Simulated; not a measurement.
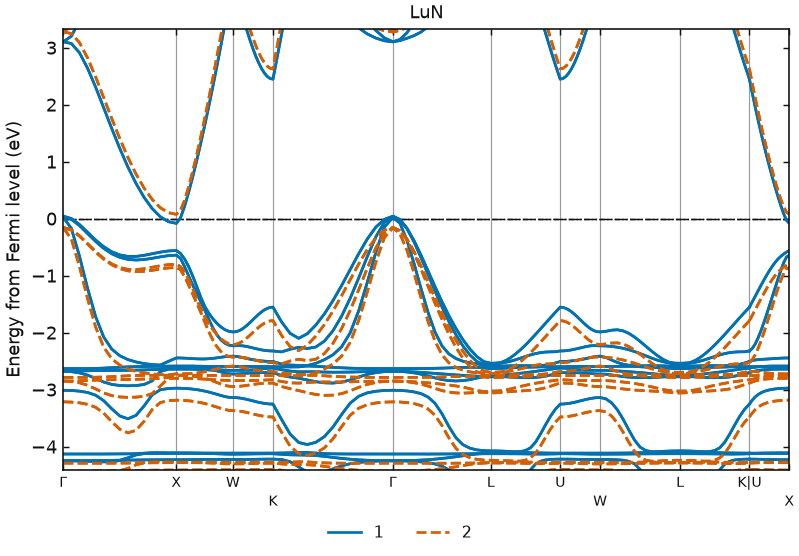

Band structures of rocksalt LuN, space group Fm-3m (No. 225), 2 atoms in the primitive cell (cubic a = 4.766 Å), by two methods on the same cell. Each is counted from its own Fermi level.

Question: Which curve is which? The methods: r2SCAN+SOC, PBE+SOC.

Answer: 1 is PBE+SOC; 2 is r2SCAN+SOC. PBE+SOC gives a metal and r2SCAN+SOC gives a gap of 0.23 eV along the path.

Settings. PBE+SOC: built-in PAW, spin-orbit coupling, no magnetisation, 7×7×7 k mesh, 420 eV cutoff, Fermi-Dirac smearing of 0.05 eV. r2SCAN+SOC: built-in PAW, spin-orbit coupling, no magnetisation, 7×7×7 k mesh, 500 eV cutoff, Fermi-Dirac smearing of 0.05 eV.

The cell is at −1 GPa in PBE+SOC and −4 GPa in r2SCAN+SOC. Semilocal functionals put the filled 4f levels of Lu too high. PBE+SOC: the bands touch or lie closer than the smearing at an even electron count, and semilocal functionals can close small gaps, so the real material need not be a metal. PBE+SOC: the k mesh is thin for a metal, so its Fermi level is uncertain. r2SCAN+SOC: the PAW data sets were made with another functional. LDA, GGA and most meta-GGA functionals understate gaps.

Wall time of the runs with 2 atoms in the input: PBE band structure with spin-orbit coupling, 4.8 s on 2 threads of Intel Xeon 6975P-C (Granite Rapids); r2SCAN band structure with spin-orbit coupling, 35 s on 2 threads of Arm Neoverse V1. The times give a sense of scale, and aren't a controlled comparison. The hosts were shared, so the times are rough. The program was a development build.
